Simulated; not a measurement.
**SnPt3: band-structure calculation**

System: SnPt3 (Pm-3m, 4 atoms in the cell).
Method: DFT PBE, spin-orbit coupling, plane waves, PAW.

The structure derives from an entry of the Crystallography Open Database. Figures and captions count atoms from 1; the log counts them from 0 in places.

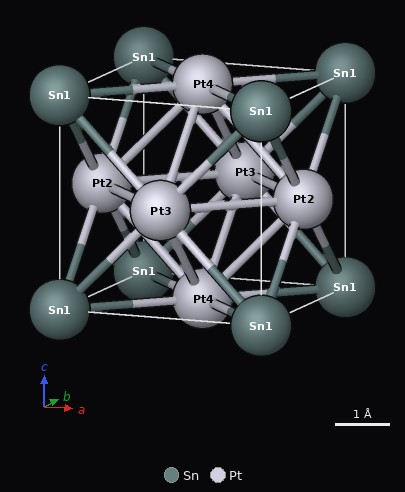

**Figure 1.** The input geometry (ball-and-stick view of the cell of the calculation, seen slightly off an axis; atoms are numbered from 1 in the order of the input). An atom can appear more than once, as a periodic image. Near neighbours in the periodic cell (some may lie outside the picture): Sn has 12 Pt at 2.87 Å; Pt has 8 Pt at 2.87 Å and 4 Sn at 2.87 Å.

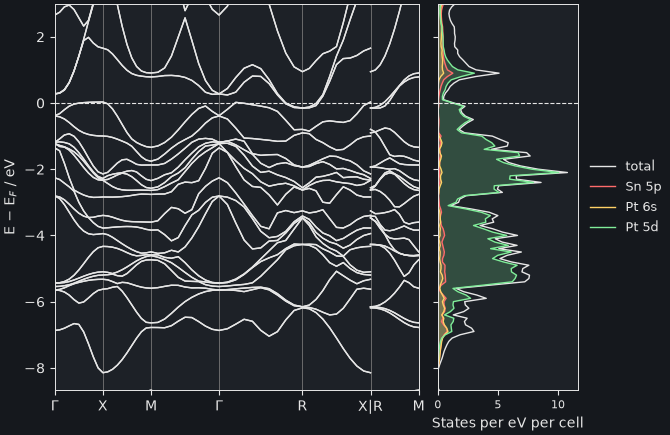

**Figure 2.** Band structure along Γ–X–M–Γ–R–X|R–M and density of states (projected on Löwdin-orthogonalised atomic shells), with energies from the Fermi level. Bands cross the Fermi level: a metal at this level of theory.

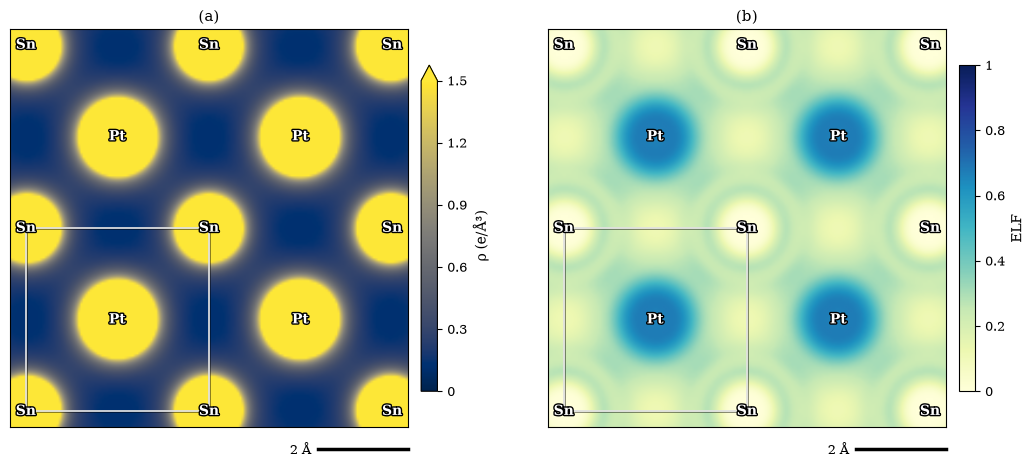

**Figure 3.** (a) valence electron density; (b) ELF on the (010) plane of the conventional cell. Sn–Pt (2.87 Å): ρ at the midpoint is about 0.3 e/Å³; the ELF is about 0.30 at the midpoint; no localised pair between them. Away from the nuclei the density in this plane falls to 0.12 e/Å³ at its lowest. The strong features right at Pt lie inside the PAW spheres (semicore, d or f shells) and say nothing about bonding. Core electrons are frozen (PAW), so the fields are smoothed inside the atomic spheres.

The input and output of the run follow.

## The input
```yaml
crystal:
  lattice:
    - [4.059798232, 0.0, 0.0]
    - [0.0, 4.059798232, 0.0]
    - [0.0, 0.0, 4.059798232]
  atoms:
    - { symbol: Sn, position: [0.0, 0.0, 0.0] }
    - { symbol: Pt, position: [0.0, 0.5, 0.5] }
    - { symbol: Pt, position: [0.5, 0.0, 0.5] }
    - { symbol: Pt, position: [0.5, 0.5, 0.0] }
basis:
  ecutwfc: 420
  ecutrho_ratio: 4
kpoints:
  mp_grid: { grid: [8, 8, 8] }
  band_path:
    path:
      - [[0.0, 0.0, 0.0], [0.0, 0.5, 0.0], [0.5, 0.5, 0.0], [0.0, 0.0, 0.0], [0.5, 0.5, 0.5], [0.0, 0.5, 0.0]]
      - [[0.5, 0.5, 0.5], [0.5, 0.5, 0.0]]
    npoints: 10
hamiltonian:
  xc: pbe
scf:
  occupations: { method: gaussian, width: 0.05 }
  n_extra_bands: 44
output:
  forces: true
  stress: true
  eigenvalues: true
  populations: true
  dos: { projected: true, de: 0.02, nscf_kmesh: { grid: [12, 12, 12] } }
  bader: false
  write_density: true
  write_potential: true
  elf: true
  volumetric_format: npy
magnetization:
  noncollinear: true
  spin_orbit: true
checkpoint:
  read: start.run
  write: ck
  compress: false
  write_wavefunctions: false
  write_every: 100000
```

Run as:
```bash
dft run input.yaml --threads 4 --pin off --max-ram 7168MiB --backend cpu --events-out ev --progress --plain --runs-dir out
```

## What the program printed
```
scf.n_extra_bands = 44 over 68 filled bands (N_el = 68.0): the run solves 112 bands
Engine: dft, aarch64-unknown-linux-gnu
Pseudopotentials: kind: paw_fr
Pseudopotential: Sn, paw_fr, valence charge 14, recommended cutoff 420 eV (normal), Sn.paw#standard-fr
Pseudopotential: Pt, paw_fr, valence charge 18, recommended cutoff 420 eV (normal), Pt.paw#standard-fr
Functional definition: PBE
  parameter kappa = 0.804
  parameter beta = 0.06672455060314922
  exchange = pbe_x(kappa = kappa, mu = beta*pi^2/3)
  correlation = pbe_c(beta = beta)
non-collinear run that drives no moment, with spin-orbit: no starting moment large enough to seed its density (crystal.atoms[].spin), no starting occupations that ask for one, no magnetisation constraint and no magnetic field, so the semilocal B_xc is pinned to zero
Crystal: 4 atoms, lattice volume = 66.913 Å³
Basis set: ecut = 420 eV, 1357 PW (Γ), exchange–correlation on 60×60×60 points (8 copies of the dense FFT grid, shifted against one another)
Bands: 112, of which v1, the nominal top of the filled ones, is band 68 counted from 1 (67 counted from 0)
Symmetry: 48 space group operations + 48 with time reversal
Magnetic group: BNS 221.93 (UNI 1595), of the structure as read, at distance tolerance 4.1e-5 Å
k-points: 35 of 512
Projection manifold: j_resolved (fully-relativistic pseudo-atomic orbitals)
Non-local potential: Sn, projectors of the file, l = 0: 2, l = 1: 4, l = 2: 4, l = 3: 4
Non-local potential: Pt, projectors of the file, l = 0: 3, l = 1: 4, l = 2: 4, l = 3: 2
PAW form: soft (Blöchl's): semilocal exchange-correlation on the pseudo side does not see the compensation charge
PAW one-centre angular grid: Sn, 590 points (default); XC on 64 Gauss nodes
PAW one-centre angular grid: Pt, 590 points (default); XC on 64 Gauss nodes
Initial density: read from a saved state, or passed on in memory by an earlier SCF of this step, an earlier step, the calling program or the single point that the run made first
Stability of the state it starts from, as read at its close in the noncollinear treatment: not read negative (Ritz values of 1 − χ₀K, real part plus size of imaginary part, from 1.0 to 1.0, by its mixing steps under the symmetry group of the SCF that read it)
Initial wavefunctions: pseudopotential atomic-orbital guess
Functional: x = pbe(κ = 0.804, μ = 0.2195149727645171), c = pbe(β = 0.06672455060314922)
iter 1 solved again at ethr=5.14e-7 eV; its pass at ethr=3.10e-3 eV (dr2=3.50e-4 eV) is discarded
SCF iter   1: F=—  HF=-43700.613341 eV  |F-HF|=—  |Δ(HF+E_count)|=         —  Δρ=7.89e-6  dr2=4.94e-8  dr2_m=0.00e0 (ungated)  ethr=5.14e-7  |M|=0.00e0 ∫|m|=0.00e0 μB  |m|>n=0.0e0 m-floor=0.0e0 τ_xc=0.0e0  β_m=0.30  ⟨swp⟩=5.5  Hψ=13898  notcnv=0  defer=2
eigensolver tolerance schedule: the retry pair's looser diagonalisation over-reported the residual by 7073.38 of it (diagonalisation noise at an unbounded share of the residual, at the tolerance the schedule requests for it); recorded, not acted on — ethr = c·dr2/N_el stays at c = 1.0e-1
preconditioner: auto → Kerker (q_TF=auto, 2.736 Å⁻¹)  [metal: Δε(μ)=0.016 eV  Ē_g=20.193 eV  σ=0.050 eV  W_gap=0.18  n_scr=26 (ndim 8)  ℏωp=30.1 eV  f_vac=0.000  D(μ)=1.54/eV (n_scr^D=6)]
spin=Noncollinear: Kerker preconditioning applied to the charge; magnetization (m_x, m_y, m_z) channels mix plain (no charge-response kernel on spin).
SCF iter   2: F=—  HF=-43700.613342 eV  |F-HF|=—  |Δ(HF+E_count)|=   9.89e-7  Δρ=5.79e-6  dr2=2.53e-8  dr2_m=0.00e0 (ungated)  ethr=7.27e-11  |M|=0.00e0 ∫|m|=0.00e0 μB  |m|>n=0.0e0 m-floor=0.0e0 τ_xc=0.0e0  β_m=0.64  ⟨swp⟩=12.1  Hψ=11807  notcnv=0
SCF iter   3: F=-43700.613342 eV  HF=-43700.613342 eV  |F-HF|=5.97e-10  |Δ(HF+E_count)|=   2.37e-9  Δρ=1.66e-6  dr2=1.92e-9  dr2_m=0.00e0 (ungated)  ethr=3.72e-11  |M|=0.00e0 ∫|m|=0.00e0 μB  |m|>n=0.0e0 m-floor=0.0e0 τ_xc=0.0e0  ⟨swp⟩=5.0  Hψ=8110  notcnv=0
SCF 1 converged in 3 iterations: F = -43700.613342 eV  dr2 = 1.92e-9
  greatest PAW one-centre occupation: 1.000 electrons in one spin orbital (limit 2), on the Pt atom at site 3 (counted from 0), in its partial waves of l = 0
NSCF: frozen V_eff on 62 k-points
NSCF: frozen V_eff on 84 k-points
SCF converged after 3 iterations
Magnetization: |M| = 0.0000 μB,  M = (+0.0000, +0.0000, +0.0000) μB
Absolute magnetization: 0.0000 μB (∫|m|)
  site 0: m = (+0.0000, +0.0000, +0.0000) μB, |m| = 0.0000 μB  (R = 1.18 Å)
  site 1: m = (+0.0000, +0.0000, +0.0000) μB, |m| = 0.0000 μB  (R = 1.18 Å)
  site 2: m = (+0.0000, +0.0000, +0.0000) μB, |m| = 0.0000 μB  (R = 1.18 Å)
  site 3: m = (+0.0000, +0.0000, +0.0000) μB, |m| = 0.0000 μB  (R = 1.18 Å)
Free energy (F): -43700.613342 eV
Harris-Foulkes:  -43700.613342 eV  (|F-HF|=5.97e-10)
Internal energy: -43700.611421 eV  (E = F + TS)
E sigma→0 (E₀):  -43700.612381 eV
Entropy (-TS):   -0.001921 eV (-0.480 meV/atom)
Fermi energy:    20.598049 eV
--- Per-component energies (eV) ---
  E_band       = -505.571776
  E_kinetic    = 2103.104616
  E_local      = -5350.632017  (includes V_loc(G=0)·N_el)
  E_nonlocal   = 533.853964
  E_hartree    = 2213.775396
  E_xc         = -1168.350217
  E_vxc        = -1005.569672  (∫ρ·V_xc dr)
  E_paw        = -32584.950246  (= ΣΔE_a)
  E_vpaw       = -1213.881401  (= ΣTr[D̂ρ^β])
  E_aug_tail   = 0.000518  (compensation charges beyond the density's cutoff)
  E_ewald      = -9447.413435
  E_smearing   = -0.001921  (= −TS)
  E_closure    = 0.000000  (closes the sum)
  Σ components = -43700.613342   (vs F -43700.613342, Δ=0.00e0)
--- Forces (eV/Å), atoms counted from 1 ---
  atom   1  Sn    -0.00000000     0.00000000     0.00000000
  atom   2  Pt     0.00000000    -0.00000000     0.00000000
  atom   3  Pt     0.00000000    -0.00000000     0.00000000
  atom   4  Pt     0.00000000     0.00000000    -0.00000000
  max |Σ_I F_I| component: 1.00e-28 eV/Å
--- Stress (GPa, compression-positive) ---
       -0.000252       0.000000       0.000000
       -0.000000      -0.000252       0.000000
        0.000000       0.000000      -0.000252
  P = ⅓ Tr σ = -0.0003 GPa (-0.003 kbar)
--- Band table (eV; the first three rows and the last of 35) ---
  k-point 0: bands = ["-77.6325", "-77.6325", "-77.6123", "-77.6123", "-77.6123", "-77.6123", "-43.0026", "-43.0026", "-43.0026", "-43.0026", "-42.9343", "-42.9343", "-28.1570", "-28.1570", "-28.1138", "-28.1138", "-28.1138", "-28.1138", "-28.0327", "-28.0327", "-27.8932", "-27.8932", "-27.8932", "-27.8932", "-1.9246", "-1.9246", "-1.9246", "-1.9246", "-0.8979", "-0.8979", "-0.8979", "-0.8979", "-0.8891", "-0.8891", "8.9868", "8.9868", "13.7286", "13.7286", "14.9500", "14.9500", "14.9500", "14.9500", "15.0551", "15.0551", "15.1581", "15.1581", "15.1581", "15.1581", "17.7899", "17.7899", "17.7899", "17.7899", "18.3392", "18.3392", "19.2419", "19.2419", "19.3734", "19.3734", "19.3734", "19.3734", "19.4095", "19.4095", "19.4095", "19.4095", "20.2056", "20.2056", "20.2138", "20.2138", "20.8718", "20.8718", "20.8718", "20.8718", "23.2544", "23.2544", "26.5047", "26.5047", "26.5047", "26.5047", "27.7343", "27.7343", "27.7343", "27.7343", "28.3653", "28.3653", "30.2613", "30.2613", "30.2613", "30.2613", "30.9726", "30.9726", "34.0147", "34.0147", "36.1951", "36.1951", "36.1951", "36.1951", "37.1827", "37.1827", "37.3626", "37.3626", "37.3626", "37.3626", "37.3774", "37.3774", "37.5102", "37.5102", "38.3309", "38.3309", "38.3309", "38.3309", "43.3613", "43.3613"]
  k-point 1: bands = ["-77.6318", "-77.6318", "-77.6130", "-77.6130", "-77.6123", "-77.6123", "-43.0026", "-43.0026", "-43.0003", "-43.0003", "-42.9367", "-42.9367", "-28.1503", "-28.1503", "-28.1114", "-28.1114", "-28.1093", "-28.1093", "-28.0340", "-28.0340", "-27.9031", "-27.9031", "-27.8967", "-27.8967", "-1.9233", "-1.9233", "-1.9217", "-1.9217", "-0.8965", "-0.8965", "-0.8936", "-0.8936", "-0.8878", "-0.8878", "9.1550", "9.1550", "13.8301", "13.8301", "14.8496", "14.8496", "15.0477", "15.0477", "15.0934", "15.0934", "15.1886", "15.1886", "15.2378", "15.2378", "17.4173", "17.4173", "17.6118", "17.6118", "18.1192", "18.1192", "18.5579", "18.5579", "19.2341", "19.2341", "19.2406", "19.2406", "19.3914", "19.3914", "19.6637", "19.6637", "20.0654", "20.0654", "20.4546", "20.4546", "21.0810", "21.0810", "21.0938", "21.0938", "23.5518", "23.5518", "26.3489", "26.3489", "26.4697", "26.4697", "27.6866", "27.6866", "28.2267", "28.2267", "28.7735", "28.7735", "29.8636", "29.8636", "30.1565", "30.1565", "30.8478", "30.8478", "34.1545", "34.1545", "36.1841", "36.1841", "36.9302", "36.9302", "37.1867", "37.1867", "37.2676", "37.2676", "37.4919", "37.4919", "37.6385", "37.6385", "37.8035", "37.8035", "38.2070", "38.2070", "38.4830", "38.4830", "44.0415", "44.0415"]
  k-point 2: bands = ["-77.6299", "-77.6299", "-77.6149", "-77.6149", "-77.6123", "-77.6123", "-43.0027", "-43.0027", "-42.9940", "-42.9940", "-42.9431", "-42.9431", "-28.1373", "-28.1373", "-28.0987", "-28.0987", "-28.0971", "-28.0971", "-28.0384", "-28.0384", "-27.9313", "-27.9313", "-27.9057", "-27.9057", "-1.9203", "-1.9203", "-1.9147", "-1.9147", "-0.8933", "-0.8933", "-0.8847", "-0.8847", "-0.8834", "-0.8834", "9.6444", "9.6444", "13.9114", "13.9114", "14.5555", "14.5555", "15.1789", "15.1789", "15.2160", "15.2160", "15.3090", "15.3090", "15.5559", "15.5559", "16.8724", "16.8724", "17.2702", "17.2702", "17.5991", "17.5991", "17.8880", "17.8880", "18.8390", "18.8390", "19.0003", "19.0003", "19.1001", "19.1001", "19.4256", "19.4256", "19.7727", "19.7727", "20.5945", "20.5945", "22.0111", "22.0111", "22.0116", "22.0116", "23.1696", "23.1696", "26.3823", "26.3823", "27.2241", "27.2241", "27.3177", "27.3177", "28.2263", "28.2263", "28.8485", "28.8485", "29.4994", "29.4994", "30.8919", "30.8919", "31.4704", "31.4704", "34.4962", "34.4962", "35.7503", "35.7503", "36.2670", "36.2670", "37.1000", "37.1000", "37.1310", "37.1310", "37.3786", "37.3786", "38.9155", "38.9155", "39.0409", "39.0409", "39.1424", "39.1424", "39.8061", "39.8061", "42.2684", "42.2684"]
  k-point 34: bands = ["-77.6190", "-77.6190", "-77.6190", "-77.6190", "-77.6190", "-77.6190", "-42.9808", "-42.9808", "-42.9808", "-42.9808", "-42.9800", "-42.9800", "-28.1815", "-28.1815", "-28.1371", "-28.1371", "-28.0402", "-28.0402", "-28.0402", "-28.0402", "-27.9095", "-27.9095", "-27.9095", "-27.9095", "-1.9145", "-1.9145", "-1.9145", "-1.9145", "-0.9042", "-0.9042", "-0.8705", "-0.8705", "-0.8705", "-0.8705", "11.2888", "11.2888", "14.4108", "14.4108", "14.4433", "14.4433", "14.4433", "14.4433", "16.3260", "16.3260", "16.3260", "16.3260", "17.1286", "17.1286", "17.1286", "17.1286", "17.1865", "17.1865", "17.3402", "17.3402", "17.9703", "17.9703", "17.9703", "17.9703", "18.0383", "18.0383", "18.6620", "18.6620", "18.6620", "18.6620", "19.6961", "19.6961", "19.8014", "19.8014", "20.4448", "20.4448", "20.4448", "20.4448", "21.5427", "21.5427", "23.5768", "23.5768", "24.2074", "24.2074", "24.2074", "24.2074", "32.7203", "32.7203", "32.9244", "32.9244", "32.9244", "32.9244", "33.8608", "33.8608", "34.2622", "34.2622", "34.2622", "34.2622", "34.6020", "34.6020", "36.3682", "36.3682", "37.1929", "37.1929", "37.1929", "37.1929", "38.1994", "38.1994", "38.1994", "38.1994", "38.6005", "38.6005", "38.6005", "38.6005", "42.0100", "42.0100", "42.0100", "42.0100"]
--- Löwdin populations: 4 sites ---
  site symbol       q [e]
     0     Sn     14.0178
     1     Pt     17.8254
     2     Pt     17.8254
     3     Pt     17.8254
  spilling = 0.007441 (of n_electrons = 68.000000)
```

## Summary

- outcome: converged
- space group (tolerance 0.01 Å): Pm-3m (221)
- electrons treated: 68
- free energy: −43700.6133 eV
- Fermi energy: 20.598 eV
- gap on the k-point mesh: none (metallic)
- net moment of the cell: 0.00 μB
- integrated absolute moment: 0.00 μB
- pressure: 0.00 GPa
- largest force (length of the vector): under 0.001 eV/Å
- hardware: 4 threads of Arm Neoverse N1, 24 GiB of memory available, shared host
- wall time: 2.8 min (CPU time 11 min)
- peak memory: 1.3 GiB
